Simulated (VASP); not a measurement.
# Energy of GdMg along an even scaling of the cell

System: GdMg (Pm-3m, 2 atoms in the cell).
Method: Kohn-Sham DFT of a periodic cell, PBE, VASP PAW PBE potentials, recommended, spin-polarised (VASP 6.6.1).

The 7 runs differ only in the geometry, by an even scaling of the cell at fixed fractional positions. The structure derives from an entry of the Crystallography Open Database.

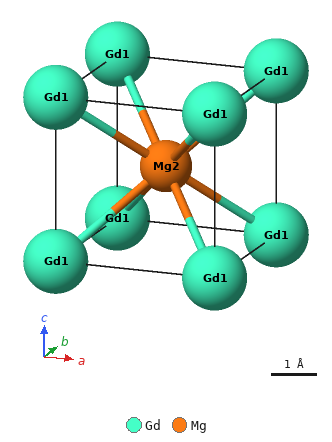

Figure 1. The structure of run 4 (ball-and-stick view of the cell of the calculation, seen slightly off an axis; atoms are numbered from 1 in the order of the input).

**INCAR of run 4**
```
SYSTEM = GdMg
PREC     = Accurate       ! precision mode
ENCUT    = 520            ! plane-wave cutoff, eV
EDIFF    = 1E-7           ! SCF threshold, eV
ISMEAR   = -1             ! smearing method
SIGMA    = 0.05           ! smearing width, eV
LREAL    = .False.        ! projectors in reciprocal space
LASPH    = .True.         ! aspherical terms in the spheres
NELM     = 120            ! most SCF steps
ALGO     = Normal         ! electronic algorithm
ISIF     = 2              ! what is computed and relaxed
LWAVE    = .False.        ! write WAVECAR
LCHARG   = .False.        ! write CHGCAR
ISPIN    = 2              ! spin polarisation
MAGMOM   = 7 0            ! initial moments
LORBIT   = 11             ! projections on sites
LMAXMIX  = 6              ! l up to which the mixer works
GGA      = PE             ! functional
NBANDS   = 21             ! bands
```

**KPOINTS of run 4**
```
regular mesh
0
Gamma
  7 7 7
  0 0 0
```

**POSCAR of run 4**
```
GdMg
1.0
    3.8240000000      0.0000000000      0.0000000000
    0.0000000000      3.8240000000      0.0000000000
    0.0000000000      0.0000000000      3.8240000000
Gd Mg
1 1
Direct
    0.0000000000      0.0000000000      0.0000000000
    0.5000000000      0.5000000000      0.5000000000
```

Command:
```bash
cat potpaw_PBE.64/Gd/POTCAR potpaw_PBE.64/Mg/POTCAR > POTCAR
mpirun -np 1 vasp_std > vasp.out
```

Run 5 has the same physical settings and fractional positions; its lattice vectors (Å) are:
```
   3.849325    0.000000    0.000000
   0.000000    3.849325    0.000000
   0.000000    0.000000    3.849325
```

**Results, with one run withheld**

| run | volume per atom (Å³) | free energy per atom, from the lowest run given (meV) | pressure (GPa) |
| --- | --- | --- | --- |
| 1 | 26.282 | 16.92 | 2.98 |
| 2 | 26.841 | 8.10 | 1.99 |
| 3 | 27.400 | 2.56 | 1.10 |
| 4 | 27.959 | 0.00 | 0.27 |
| 5 | 28.518 | ? | ? |
| 6 | 29.077 | 2.89 | −1.16 |
| 7 | 29.637 | 7.86 | −1.77 |

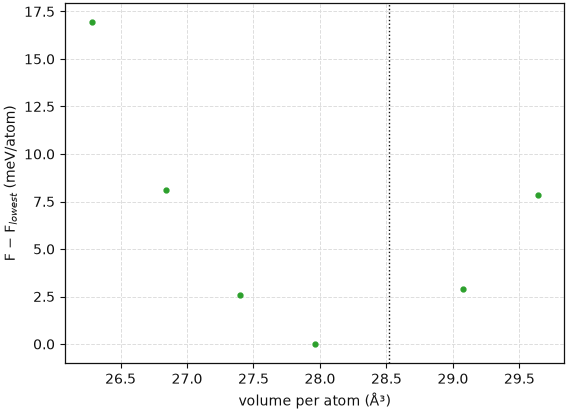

Figure 2. Free energy per atom of the runs given; the dotted line marks run 5.

What should run 5 give?

A cubic polynomial in V^(−2/3) (the Birch–Murnaghan form), fitted to the 6 runs given, misses them by at most 0.01 meV per atom. With x = V^(−2/3) − 0.10891 Å⁻², it reads F = 0.36839 + 1242.2 x + 6.4224e+05 x² − 1.2983e+06 x³ (meV per atom). At run 5 it gives 0.20 meV per atom, and the run itself gives 0.21. The slope of the fit gives a pressure −dF/dV of −0.42 GPa there, and the run prints −0.47 GPa. The fit has its minimum at 28.196 Å³ per atom, where V d²F/dV² gives 38 GPa: the bulk modulus at this level, since symmetry fixes the shape and the positions.

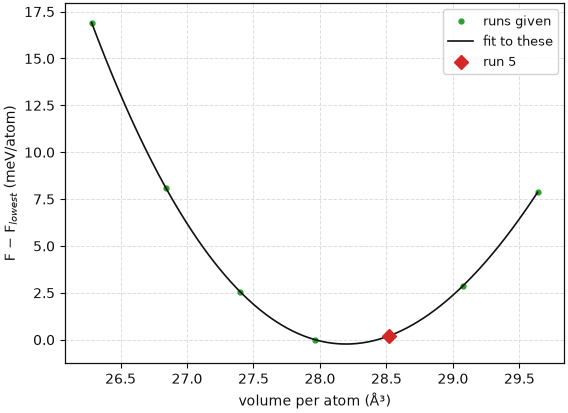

Figure 3. The fit and the withheld run.

**OSZICAR and lines of OUTCAR (run 5)**
```
N       E                     dE             d eps       ncg     rms          rms(c)
DAV:   1     0.115625066358E+03    0.11563E+03   -0.69851E+03  2285   0.413E+03
DAV:   2     0.903299383599E+01   -0.10659E+03   -0.95210E+02  2364   0.346E+02
DAV:   3    -0.913942172642E+01   -0.18172E+02   -0.17678E+02  2634   0.972E+01
DAV:   4    -0.111056312815E+02   -0.19662E+01   -0.19545E+01  3194   0.243E+01
DAV:   5    -0.111869964204E+02   -0.81365E-01   -0.81292E-01  2595   0.632E+00    0.374E+01
DAV:   6    -0.171565454233E+02   -0.59695E+01   -0.17546E+01  2209   0.123E+02    0.759E+01
DAV:   7    -0.138264165479E+02    0.33301E+01   -0.23413E+01  2090   0.616E+01    0.215E+01
[...]
DAV:  16    -0.134330632056E+02    0.23092E-04   -0.98592E-05  2915   0.696E-02    0.542E-01
DAV:  17    -0.134329381651E+02    0.12504E-03   -0.13145E-04  2204   0.269E-01    0.510E-01
DAV:  18    -0.134328771269E+02    0.61038E-04   -0.10856E-04  2891   0.209E-01    0.374E-01
DAV:  19    -0.134329814270E+02   -0.10430E-03   -0.41624E-04  2239   0.481E-01    0.261E-01
DAV:  20    -0.134328855848E+02    0.95842E-04   -0.14544E-04  2470   0.292E-01    0.874E-02
DAV:  21    -0.134328851864E+02    0.39844E-06   -0.14541E-05  2891   0.564E-02    0.360E-02
DAV:  22    -0.134328853658E+02   -0.17944E-06   -0.17037E-06  3033   0.888E-03    0.208E-02
DAV:  23    -0.134328848813E+02    0.48449E-06   -0.11512E-06  2092   0.249E-02    0.237E-02
DAV:  24    -0.134328848715E+02    0.98398E-08   -0.94623E-08  1412   0.647E-03
   1 F= -.13432885E+02 E0= -.13424832E+02  d E =-.161050E-01  mag=     7.5464
[... from OUTCAR:]
  free energy    TOTEN  =       -13.43288487 eV
  energy without entropy =      -13.41677985  energy(sigma->0) =      -13.42483236
 E-fermi :   2.6174     XC(G=0):  -9.2989     alpha+bet : -8.5279
  free  energy   TOTEN  =       -13.4328848715 eV
  energy  without entropy=      -13.4167798529  energy(sigma->0) =      -13.42483236
```

Wall time of the runs with 2 atoms in the input: PBE single point, 82 s; PBE equation of state (6 runs), 70 to 99 s each. They ran on one MPI rank of Intel Xeon Platinum 8488C (Sapphire Rapids). This isn't a like-for-like benchmark. The hosts were shared with other jobs.
